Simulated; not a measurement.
System: Cd₂TeSe, space group P3m1, 4 atoms in the cell.

```xyz
4
Lattice="4.4874 0.0000 0.0000 -2.2437 3.8862 0.0000 0.0000 0.0000 7.3392" Properties=species:S:1:pos:R:3 pbc="T T T"
Cd    2.2437    1.2954    3.5489
Cd    0.0000    0.0000    0.1108
Te    0.0000    0.0000    4.6075
Se    2.2437    1.2954    0.8921
```

Method: DFT, PBE, plane waves, PAW, no spin polarisation, 6×6×4 k mesh, 420 eV cutoff.

What does the calculation give for the electronic structure? The path is Γ–M–K–Γ–A–L–H–A|L–M|H–K.

A semiconductor. The gap along this path is 0.21 eV and direct: both edges lie at Γ. Two bands meet at the valence-band top at Γ: it is doubly degenerate (spin aside). The top valence band spans 1.8 eV and the lowest conduction band 3.5 eV. The direct gaps are 5.40 eV at K, 0.21 eV at Γ and 3.28 eV at M.

Spin-orbit coupling is left out, which matters for Te.

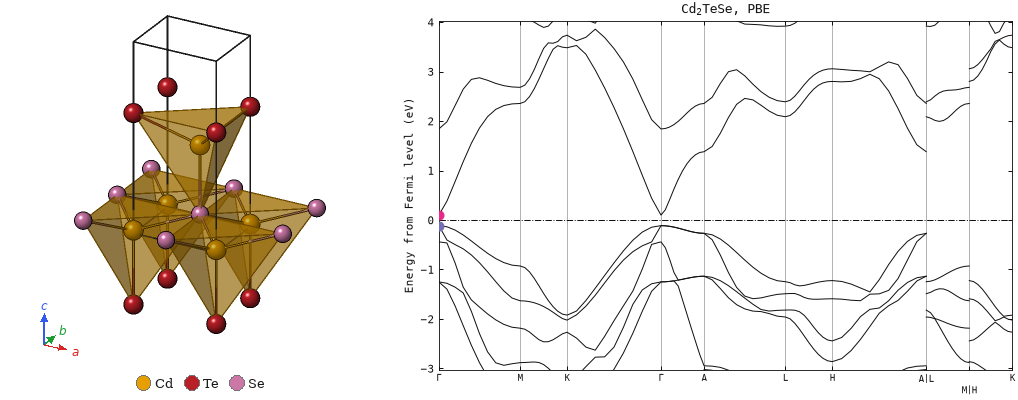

Band structure, beside the structure. Energies are counted from the Fermi level.

The PBE band structure behind this (4 atoms in its input) took 19 s on 2 threads of Arm Neoverse V1, with a peak memory of 0.53 GiB. The host was shared, so the time is rough. The program was a development build.
